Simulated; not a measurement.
```cif
data_structure
_symmetry_space_group_name_H-M 'P 1'
_symmetry_Int_Tables_number 1
_cell_length_a 5.8092
_cell_length_b 5.8092
_cell_length_c 5.8092
_cell_angle_alpha 90.000
_cell_angle_beta 90.000
_cell_angle_gamma 90.000
_cell_volume 196.04
loop_
_atom_site_label
_atom_site_type_symbol
_atom_site_fract_x
_atom_site_fract_y
_atom_site_fract_z
_atom_site_occupancy
Hg1 Hg 0.00000 0.00000 0.00000 1
Hg2 Hg 0.50000 0.50000 0.00000 1
Hg3 Hg 0.50000 0.00000 0.50000 1
Hg4 Hg 0.00000 0.50000 0.50000 1
Se1 Se 0.50000 0.00000 0.00000 1
Se2 Se 0.00000 0.50000 0.00000 1
Se3 Se 0.00000 0.00000 0.50000 1
Se4 Se 0.50000 0.50000 0.50000 1
```

Space group Fm-3m; a cell that goes back to a database of computed crystals (as listed there, or changed since), not necessarily the ambient phase.

Theory: Kohn-Sham DFT of a periodic cell, PBE, built-in PAW.

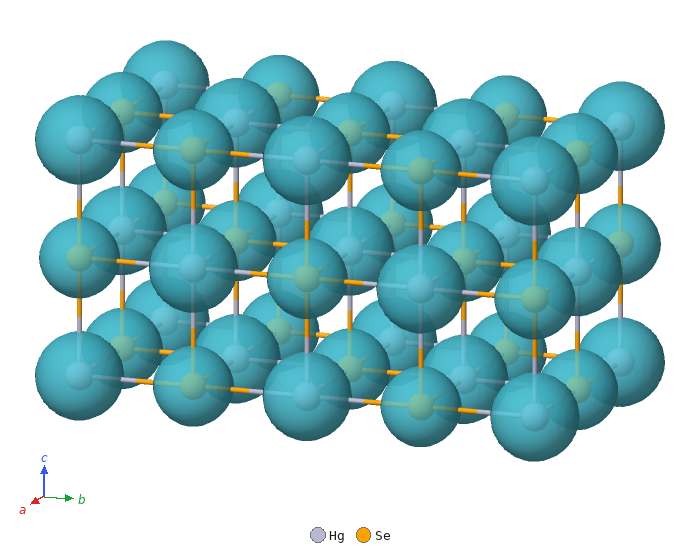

HgSe. Isosurface of the valence pseudo-density at 0.6 e/Å³ (cyan), seen slightly off an axis. Sticks mark near contacts.

Core electrons are frozen (PAW), and the valence fields are smoothed inside the atomic spheres.

Question: How is the density connected at this value?

Answer: At this value the density breaks into separate islands; it holds about 80 % of the electrons treated as valence (semicore included). It bridges none of the near contacts. It is pinched off along the sampled Hg–Se (2.90 Å) contacts. On the grid the lowest density along these lines, outside the cores, is 0.26 e/Å³ (Hg–Se, 2.90 Å).

The PBE single point behind this (2 atoms in its input) took 1.8 s of wall time on 2 threads of Arm Neoverse V1, with a peak memory of 0.33 GiB. Launch command: `dft run input.yaml --threads 2 --pin off --max-ram 5632MiB --backend cpu --events-out ev --progress --plain --runs-dir out`. The host was shared, and the program was a development build.
